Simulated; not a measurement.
Band-structure calculation, with input and output: LiF

The run: band-structure calculation of LiF (P6₃mc, 4 atoms in the cell). Method and program: DFT, r2SCAN, plane waves, PAW, no spin polarisation.

The structure derives from a Materials Project entry. The geometry comes from this level: r2SCAN.

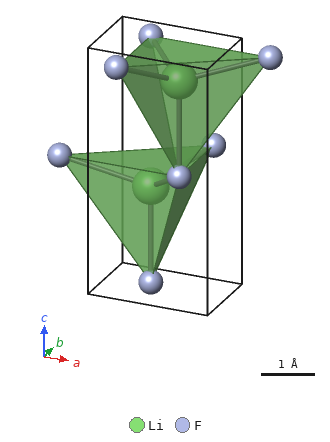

Figure 1. The structure as given in the input (polyhedral view of the cell of the calculation, seen slightly off an axis; polyhedra are completed across the faces of the cell).

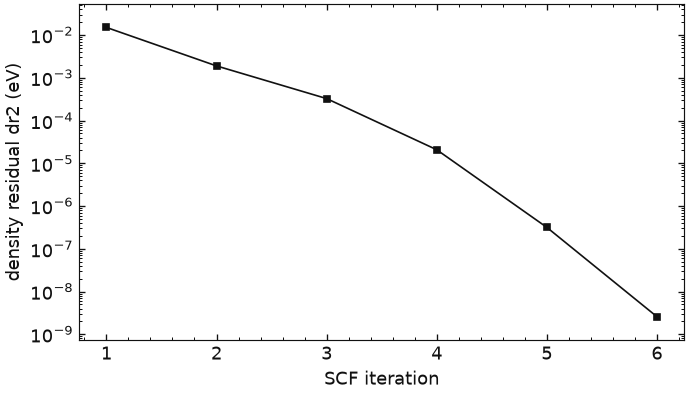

Figure 2. Convergence of the self-consistent field: density residual dr2 against the SCF iteration. The residual falls at every step.

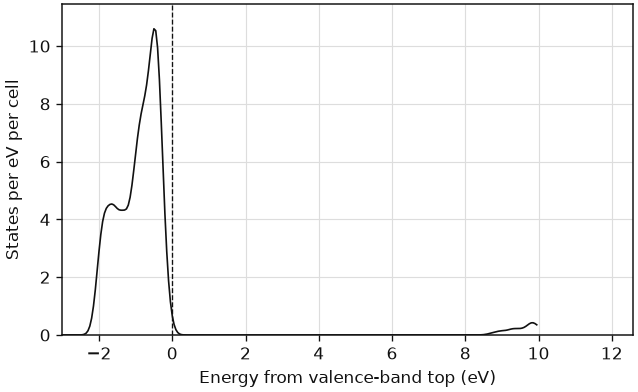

Figure 3. Density of states (the curve is built from the levels of the k mesh with Gaussians 0.3 eV wide, which also blur the band edges), with energies from the valence-band top. There is a gap of 8.58 eV on the k-point mesh. Small ripples come from the finite k-point mesh.

The input that produced these results follows, with the program's output.

Input:
```yaml
crystal:
  lattice:
    - [3.0810519536, 0.0, 0.0]
    - [-1.5405259768, 2.6682692622, 0.0]
    - [0.0, 0.0, 4.7852337566]
  atoms:
    - { symbol: Li, position: [0.3333333333, 0.6666666667, 0.3824388611] }
    - { symbol: Li, position: [0.6666666667, 0.3333333333, 0.8824388611] }
    - { symbol: F, position: [0.3333333333, 0.6666666667, 0.9925591389] }
    - { symbol: F, position: [0.6666666667, 0.3333333333, 0.4925591389] }
kpoints:
  mp_grid: { grid: [12, 12, 6] }
  band_path:
    path:
      - [0.0, 0.0, 0.0]
      - [0.5, 0.0, 0.0]
      - [0.3333333333, 0.3333333333, 0.0]
      - [0.0, 0.0, 0.5]
      - [0.5, 0.0, 0.5]
      - [0.3333333333, 0.3333333333, 0.5]
    npoints: 1
hamiltonian:
  xc: r2scan
scf:
  occupations: { method: fixed }
  n_extra_bands: 5
output:
  forces: true
  stress: true
  eigenvalues: true
```

Launch command:
```bash
dft run input.yaml --threads 2 --pin off --max-ram 2211MiB --backend cpu --events-out ev --progress --plain --runs-dir out
```

The program's output:
```
scf.n_extra_bands = 5 over 10 filled bands (N_el = 20.0): the run solves 15 bands
Engine: dft, aarch64-unknown-linux-gnu
Pseudopotentials: kind: paw
Pseudopotential: Li, paw, valence charge 3, recommended cutoff 500 eV (meta_gga), Li.paw
Pseudopotential: F, paw, valence charge 7, recommended cutoff 500 eV (meta_gga), F.paw
Functional definition: r2SCAN
  parameter k0 = 0.174
  parameter k1 = 0.065
  parameter a1 = 4.9479
  exchange = r2scan_x(k0 = k0, k1 = k1, a1 = a1)
  correlation = r2scan_c
Crystal: 4 atoms, lattice volume = 39.340 Å³
Basis set: ecut = 500 eV, 977 PW (Γ), exchange–correlation on 96×96×144 points (64 copies of the dense FFT grid, shifted against one another)
Bands: 15, of which v1, the nominal top of the filled ones, is band 10 counted from 1 (9 counted from 0)
Symmetry: 12 space group operations
Space group: P63mc (ITA 186), of the structure as read, at distance tolerance 3.4e-5 Å
k-points: 76 of 864 (time reversal used)
Non-local potential: Li, projectors of the file, l = 0: 3, l = 1: 2, l = 2: 1
Non-local potential: F, projectors of the file, l = 0: 2, l = 1: 2, l = 2: 1
PAW form: soft (Blöchl's): semilocal exchange-correlation on the pseudo side does not see the compensation charge
PAW frozen core: F, regenerated for the run's functional (the file was generated under x = pbe(κ = 0.804, μ = 0.2195149727645171), c = pbe(β = 0.06672455060314922))
PAW one-centre angular grid: Li, 302 points (default); XC on 327 of its mesh's 2665 points in the sphere
PAW one-centre angular grid: F, 302 points (default); XC on 160 Gauss nodes
Initial density: superposition of atomic densities (neutral atoms: chi_scale 0, normalization atom), corrected by the library's trained network
Initial wavefunctions: pseudopotential atomic-orbital guess
Functional: x = r2scan, c = r2scan; τ floored in thin density (d = 2e-4 eV/Å³)
SCF iter   1: F=—  HF=-2036.441549 eV  |F-HF|=—  |Δ(HF+E_count)|=         —  Δρ=6.70e-3  dr2=1.51e-2  dr2_τ=6.74e-2  ethr=1.77e-3  ⟨swp⟩=4.0  Hψ=5123  notcnv=0  defer=206
preconditioner: auto → none  [insulator: Δε(μ)=8.861 eV  Ē_g=21.496 eV  n_scr=8 (ndim 8)  ℏωp=23.7 eV  f_vac=0.079  ε∞_Penn≈2.2]
SCF iter   2: F=—  HF=-2036.535104 eV  |F-HF|=—  |Δ(HF+E_count)|=   9.36e-2  Δρ=4.32e-3  dr2=1.90e-3  dr2_τ=6.26e-4  ethr=7.56e-5  ⟨swp⟩=3.0  Hψ=2878  notcnv=0  defer=228
SCF iter   3: F=—  HF=-2036.535008 eV  |F-HF|=—  |Δ(HF+E_count)|=   9.63e-5  Δρ=1.46e-3  dr2=3.27e-4  dr2_τ=6.76e-5  ethr=9.49e-6  ⟨swp⟩=2.0  Hψ=1689  notcnv=0  defer=228
SCF iter   4: F=—  HF=-2036.535018 eV  |F-HF|=—  |Δ(HF+E_count)|=   1.04e-5  Δρ=3.36e-4  dr2=2.08e-5  dr2_τ=3.83e-6  ethr=1.64e-6  ⟨swp⟩=2.0  Hψ=1216  notcnv=0  defer=228
SCF iter   5: F=—  HF=-2036.535019 eV  |F-HF|=—  |Δ(HF+E_count)|=   1.29e-6  Δρ=4.07e-5  dr2=3.18e-7  dr2_τ=7.34e-8  ethr=1.04e-7  ⟨swp⟩=1.0  Hψ=1065  notcnv=0  defer=77
SCF iter   6: F=-2036.535020 eV  HF=-2036.535020 eV  |F-HF|=1.41e-9  |Δ(HF+E_count)|=   3.48e-7  Δρ=3.25e-6  dr2=2.59e-9  dr2_τ=3.67e-10  ethr=5.00e-10  ⟨swp⟩=8.5  Hψ=5375  notcnv=0
SCF 1 converged in 6 iterations: F = -2036.535020 eV  dr2 = 2.59e-9
  greatest PAW one-centre occupation: 0.999 electrons in one spin orbital (limit 2), on the Li atom at site 1 (counted from 0), in its partial waves of l = 0
NSCF: frozen V_eff on 6 k-points
SCF converged after 6 iterations
Free energy (F): -2036.535020 eV
Harris-Foulkes:  -2036.535020 eV  (|F-HF|=1.41e-9)
Internal energy: -2036.535020 eV  (E = F + TS)
E sigma→0 (E₀):  -2036.535020 eV
Fermi energy:    -1.364771 eV
--- Per-component energies (eV) ---
  E_band       = -285.791672
  E_kinetic    = 464.445133
  E_local      = -1474.407619  (includes V_loc(G=0)·N_el)
  E_nonlocal   = 79.589961
  E_hartree    = 531.243154
  E_xc         = -181.699220
  E_vxc        = -266.237801  (∫ρ·V_xc dr)
  E_paw        = -450.248951  (= ΣΔE_a)
  E_vpaw       = -171.323880  (= ΣTr[D̂ρ^β])
  E_aug_tail   = 0.001752  (compensation charges beyond the density's cutoff)
  E_vtau       = 19.656252  (kinetic-family band-sum trace: ∫τ·v_τ [+ j·A + Jᵃ·Aᵃ] dr)
  E_ewald      = -1005.396446
  E_core_change = -0.062783  (= ΣΔE_core)
  E_smearing   = -0.000000  (= −TS)
  E_closure    = -0.000000  (closes the sum)
  Σ components = -2036.535020   (vs F -2036.535020, Δ=0.00e0)
--- Forces (eV/Å), atoms counted from 1 ---
  atom   1  Li     0.00000000    -0.00000000    -0.00021797
  atom   2  Li     0.00000000     0.00000000    -0.00021797
  atom   3  F      0.00000000     0.00000000     0.00032276
  atom   4  F     -0.00000000    -0.00000000     0.00032276
  max |Σ_I F_I| component: 2.10e-4 eV/Å
--- Stress (GPa, compression-positive) ---
        0.037311       0.000000       0.000000
        0.000000       0.037311      -0.000000
        0.000000      -0.000000       0.032879
  P = ⅓ Tr σ = 0.0358 GPa (0.358 kbar)
--- Band table (eV; the first three rows and the last of 76) ---
  k-point 0: bands = ["-42.7472", "-42.7033", "-21.9762", "-21.7354", "-3.5652", "-1.8785", "-1.8785", "-1.5511", "-1.5511", "-1.3648", "7.2179", "11.7449", "15.0112", "18.4882", "18.4882"]
  k-point 1: bands = ["-42.7442", "-42.7062", "-21.9613", "-21.7530", "-3.4304", "-1.8568", "-1.8568", "-1.5732", "-1.5732", "-1.5294", "7.4397", "11.1885", "15.5303", "18.4947", "18.4947"]
  k-point 2: bands = ["-42.7362", "-42.7142", "-21.9199", "-21.7997", "-3.0547", "-1.9624", "-1.7972", "-1.7972", "-1.6334", "-1.6334", "8.0631", "10.0983", "16.5281", "18.5674", "18.5674"]
  k-point 75: bands = ["-42.6988", "-42.6988", "-21.7693", "-21.7693", "-2.9470", "-2.9470", "-2.7318", "-2.7318", "-1.7379", "-1.7379", "12.0083", "12.0083", "13.2317", "13.2317", "18.4888"]
```

File bands.tsv:
```
# k_distance	band_0	band_1	band_2	band_3	band_4	band_5	band_6	band_7	band_8	band_9	band_10	band_11	band_12	band_13	band_14
# fermi_ev = -1.364771
# lock_threshold_ev = 1e-6
# [0, 0, 0] at k_distance = 0.000000
# [0.5, 0, 0] at k_distance = 1.177390
# [0.3333333333, 0.3333333333, 0] at k_distance = 1.857156
# [0, 0, 0.5] at k_distance = 3.366906
# [0.5, 0, 0.5] at k_distance = 4.544295
# [0.3333333333, 0.3333333333, 0.5] at k_distance = 5.224062
# levels_relative_to = fermi_ev
# free_energy_ev = -2036.535020
# largest_residual_norms_ev = 1.677e-4 2.205e-4 6.566e-4 8.259e-4 2.196e-4 1.901e-4 1.357e-4 1.553e-4 1.292e-4 1.422e-4 6.570e-4 1.505e-3 8.845e-4 1.575e-3 1.703e-3
0.000000	-41.382422	-41.338487	-20.611404	-20.370668	-2.200455	-0.513713	-0.513713	-0.186356	-0.186356	0.000000	8.582631	13.109648	16.376006	19.853021	19.853021
1.177390	-41.344188	-41.329911	-20.447814	-20.377492	-2.036411	-1.265798	-1.072897	-1.044097	-0.552149	-0.406543	12.061848	13.214212	15.857345	16.208516	18.536131
1.857156	-41.334135	-41.334135	-20.401683	-20.401683	-2.085076	-1.183511	-1.183511	-1.022679	-0.646343	-0.646343	12.868003	14.249179	15.505352	15.505352	18.963019
3.366906	-41.360421	-41.360421	-20.496360	-20.496360	-1.157714	-1.157714	-0.350673	-0.350673	-0.350673	-0.350673	10.355010	10.355010	18.946660	18.946660	20.151245
4.544295	-41.336978	-41.336978	-20.415646	-20.415646	-1.816494	-1.816494	-0.734658	-0.734658	-0.569150	-0.569150	12.083358	12.083358	16.010373	16.010373	20.450008
5.224062	-41.334057	-41.334057	-20.404489	-20.404489	-1.582278	-1.582278	-1.367044	-1.367044	-0.373165	-0.373165	13.373115	13.373115	14.596434	14.596434	19.853603
```

Key numbers:

- outcome: converged
- space group (tolerance 0.01 Å): P6₃mc (186)
- electrons treated: 20
- free energy: −2036.5350 eV
- Fermi energy: −1.365 eV
- gap on the k-point mesh: 8.58 eV
- pressure: 0.04 GPa
- largest force (length of the vector): under 0.001 eV/Å
- hardware: 2 threads of Arm Neoverse V2, 24 GiB of memory available, shared host
- wall time: 4.2 s (CPU time 8.1 s)
- peak memory: 0.42 GiB
